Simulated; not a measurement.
A series of calculations on InP

Part 1: Vibrations

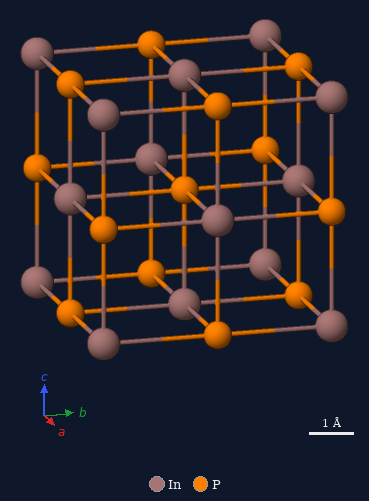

Normal modes of solid InP, space group Fm-3m (No. 225), at the zone centre. Style: ball-and-stick. Shown: the conventional cell (4 times the calculation's cell), slightly off an axis. Lengths and directions refer to the drawn axes.

The calculation used DFT PBEsol, scalar-relativistic, plane waves, PAW. (plane-wave cutoff 420 eV; k-point mesh 14 × 14 × 14; occupations fermi dirac; smearing width 0.15 eV; no spin polarisation)

The frequencies depend somewhat on the k-mesh and the smearing.

**Give the spectrum at this point.**

The calculation's cell holds 2 atoms, so there are 3 optical modes, in 1 level. The optical modes span T₁u. No level is unstable.

```
level  symmetry  frequency (cm⁻¹)         activity
    1       T₁u               171  infrared-active
```

In this calculation the crystal has no gap, so free carriers would screen its infrared response.

The displacement patterns (one member of each degenerate set):

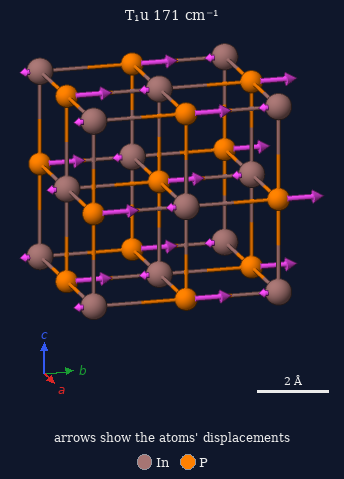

Part 2: Vibrations

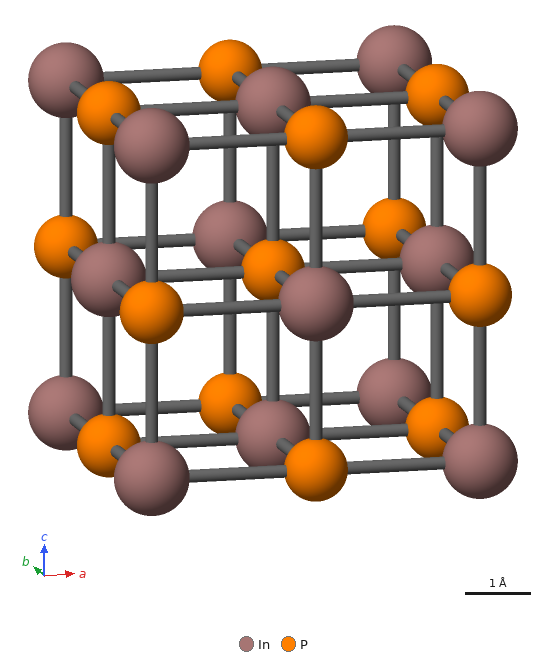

Phonons of a crystal of InP relaxed at 11 GPa, space group Fm-3m (No. 225), at the zone centre. Style: ball-and-stick. Shown: the conventional cell (4 times the calculation's cell), slightly off an axis. Lengths and directions refer to the drawn axes.

Level of theory: DFT PBEsol, scalar-relativistic, plane waves, PAW. Set-up: plane-wave cutoff 420 eV; k-point mesh 14 × 14 × 14; occupations fermi dirac; smearing width 0.15 eV; target pressure 11 GPa; no spin polarisation.

The frequencies depend somewhat on the k-mesh and the smearing.

Give the spectrum at this point.

Answer. The calculation's cell holds 2 atoms, so there are 3 optical modes, in 1 level. The optical modes span T₁u. No level is unstable.

```csv
level,symmetry,frequency (cm⁻¹),activity
1,T₁u,230,infrared-active
```

In this calculation the crystal has no gap, so free carriers would screen its infrared response.

The modes drawn as arrows (one member of each degenerate set):

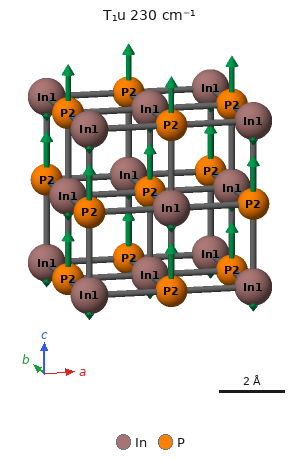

Part 3: One mode

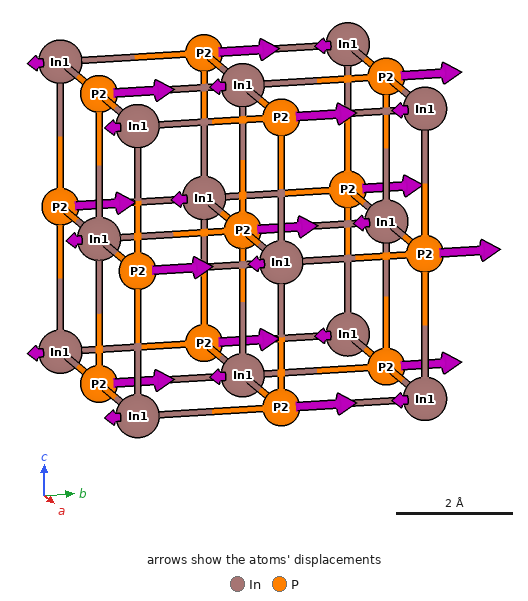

One vibrational mode of crystalline InP relaxed at 22 GPa at the zone centre. The purple arrows give the relative displacements of the atoms. A ball-and-stick model of the conventional cell (4 times the calculation's cell), seen slightly off an axis. Lengths and directions refer to the drawn axes.

Theory: DFT PBEsol, scalar-relativistic, plane waves, PAW.

The input:
```yaml
crystal:
  lattice:
    - [0.0, 2.5772686321, 2.5772686321]
    - [2.5772686321, 0.0, 2.5772686321]
    - [2.5772686321, 2.5772686321, 0.0]
  atoms:
    - { symbol: In, position: [0.0, 0.0, 0.0] }
    - { symbol: P, position: [0.5, 0.5, 0.5] }
basis:
  ecutwfc: 420
kpoints:
  mp_grid: { grid: [14, 14, 14] }
hamiltonian:
  xc: pbesol
scf:
  occupations: { method: fermi_dirac, width: 0.15 }
output:
  eigenvalues: true
phonons:
  method: dfpt
  eigenvectors: true
```

Launched with:
```bash
dft run input.yaml --threads 1 --pin off --max-ram 3072MiB --backend cpu --events-out ev --progress --plain --runs-dir out
```

The frequencies depend somewhat on the k-mesh and the smearing.

What mode is this, and where does it lie in the spectrum?

Answer. This is the T₁u mode (triply degenerate; one member of the set is drawn) at 8.12 THz, the only optical level, infrared-active by symmetry. The P sublattice moves against the In sublattice, along b; it stretches short In–P bonds (2.58 Å); the kinetic energy is shared as P 79 %, In 21 %. In this calculation the crystal has no gap, so free carriers would screen its infrared response.

Part 4: One mode

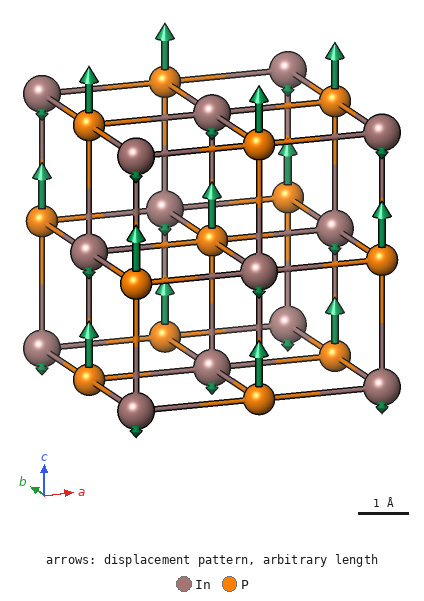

One vibrational mode of crystalline InP relaxed at 5 GPa at the zone centre. The green arrows are the displacements of the atoms (eigenvector over the root of the mass), of arbitrary overall length and sign. A ball-and-stick model of the conventional cell (4 times the calculation's cell), seen slightly off an axis. Lengths and directions refer to the drawn axes.

All numbers below come from DFT PBEsol, scalar-relativistic, plane waves, PAW.

Input file:
```yaml
crystal:
  lattice:
    - [0.0, 2.683630617, 2.683630617]
    - [2.683630617, 0.0, 2.683630617]
    - [2.683630617, 2.683630617, 0.0]
  atoms:
    - { symbol: In, position: [0.0, 0.0, 0.0] }
    - { symbol: P, position: [0.5, 0.5, 0.5] }
basis:
  ecutwfc: 420
kpoints:
  mp_grid: { grid: [14, 14, 14] }
hamiltonian:
  xc: pbesol
scf:
  occupations: { method: fermi_dirac, width: 0.15 }
output:
  eigenvalues: true
phonons:
  method: dfpt
  eigenvectors: true
```

Command:
```bash
dft run input.yaml --threads 1 --pin off --max-ram 3072MiB --backend cpu --events-out ev --progress --plain --runs-dir out
```

The frequencies depend somewhat on the k-mesh and the smearing.

> Give the symmetry, activity and frequency of this mode.

This is the T₁u mode (triply degenerate; one member of the set is drawn) at 201 cm⁻¹, the only optical level, infrared-active by symmetry. The P sublattice moves against the In sublattice, along c; it stretches short In–P bonds (2.68 Å); the kinetic energy is shared as P 79 %, In 21 %. In this calculation the crystal has no gap, so free carriers would screen its infrared response.

Part 5: Softest mode

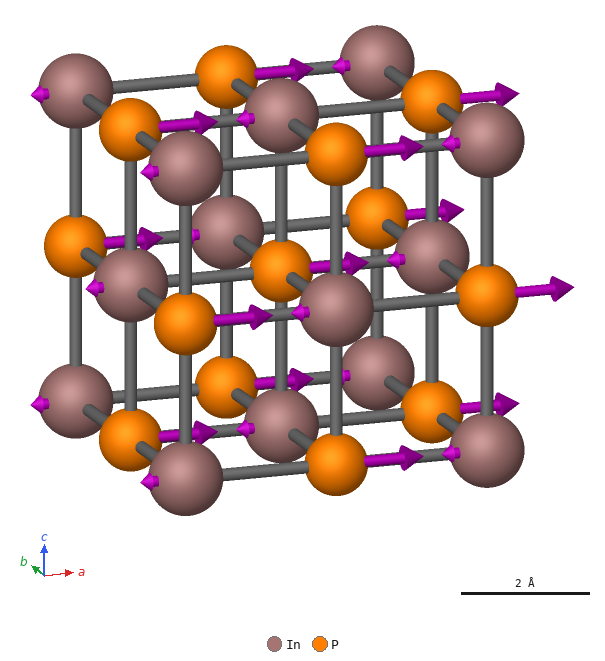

The lowest optical mode of a crystal of InP relaxed at 35 GPa, space group Fm-3m (No. 225), at the zone centre. Displacements are drawn as purple arrows; their common scale and sign are arbitrary. A ball-and-stick model of the conventional cell (4 times the calculation's cell), seen slightly off an axis. Lengths and directions refer to the drawn axes.

The calculation used DFT LDA, scalar-relativistic, plane waves, PAW.

The input:
```yaml
crystal:
  lattice:
    - [0.0, 2.5099681019, 2.5099681019]
    - [2.5099681019, 0.0, 2.5099681019]
    - [2.5099681019, 2.5099681019, 0.0]
  atoms:
    - { symbol: In, position: [0.0, 0.0, 0.0] }
    - { symbol: P, position: [0.5, 0.5, 0.5] }
basis:
  ecutwfc: 420
kpoints:
  mp_grid: { grid: [14, 14, 14] }
hamiltonian:
  xc: lda
scf:
  occupations: { method: fermi_dirac, width: 0.15 }
output:
  eigenvalues: true
phonons:
  method: dfpt
  eigenvectors: true
```

Launched with:
```bash
dft run input.yaml --threads 1 --pin off --max-ram 3072MiB --backend cpu --events-out ev --progress --plain --runs-dir out
```

The frequencies depend somewhat on the k-mesh and the smearing.

> Is the structure stable against all modes at this point?

Yes: this softest mode has a real frequency, and so have all others here. That speaks for this wave vector alone: the rest of the zone isn't judged here. This is the T₁u mode (triply degenerate; one member of the set is drawn) at 311 cm⁻¹, the only optical level, infrared-active by symmetry. The P sublattice moves against the In sublattice, along a; it stretches short In–P bonds (2.51 Å); the kinetic energy is shared as P 79 %, In 21 %. In this calculation the crystal has no gap, so free carriers would screen its infrared response.

Part 6: Softest mode

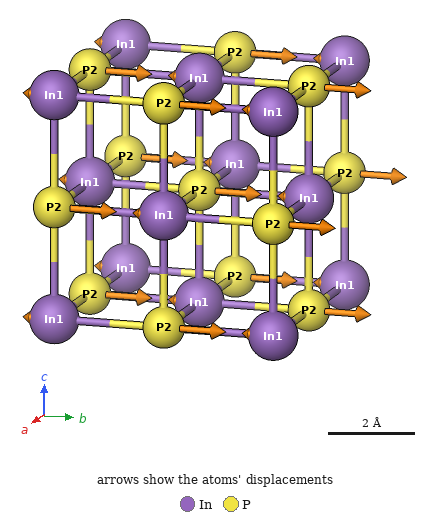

The lowest optical mode of a crystal of InP at 0.98 times its rest volume, space group Fm-3m (No. 225), at the zone centre. Displacements are drawn as orange arrows; their common scale and sign are arbitrary. The picture is a ball-and-stick view of the conventional cell (4 times the calculation's cell), seen slightly off an axis. Lengths and directions refer to the drawn axes.

These are results of DFT LDA, scalar-relativistic, plane waves, PAW, not measurements.

Input file:
```yaml
crystal:
  lattice:
    - [0.0, 2.6914463608, 2.6914463608]
    - [2.6914463608, 0.0, 2.6914463608]
    - [2.6914463608, 2.6914463608, 0.0]
  atoms:
    - { symbol: In, position: [0.0, 0.0, 0.0] }
    - { symbol: P, position: [0.5, 0.5, 0.5] }
basis:
  ecutwfc: 420
kpoints:
  mp_grid: { grid: [14, 14, 14] }
hamiltonian:
  xc: lda
scf:
  occupations: { method: fermi_dirac, width: 0.15 }
output:
  eigenvalues: true
phonons:
  method: dfpt
  eigenvectors: true
```

Run as
```bash
dft run input.yaml --threads 1 --pin off --max-ram 3072MiB --backend cpu --events-out ev --progress --plain --runs-dir out
```

The frequencies depend somewhat on the k-mesh and the smearing.

**Is the structure stable against all modes at this point?**

Yes: this softest mode has a real frequency, and so have all others here. That speaks for this wave vector alone: the rest of the zone isn't judged here. This is the T₁u mode (triply degenerate; one member of the set is drawn) at 5.63 THz, the only optical level, infrared-active by symmetry. The P sublattice moves against the In sublattice, along b; it stretches short In–P bonds (2.69 Å); the kinetic energy is shared as P 79 %, In 21 %. In this calculation the crystal has no gap, so free carriers would screen its infrared response.

Wall-clock times: LDA phonon run (2 runs), 20 to 24 s each; PBEsol phonon run (4 runs), 28 to 31 s each. They ran on one thread of Intel Xeon Platinum 8488C (Sapphire Rapids). Each time covers all that its run computed. The hosts were shared with other jobs. The program was a development build.
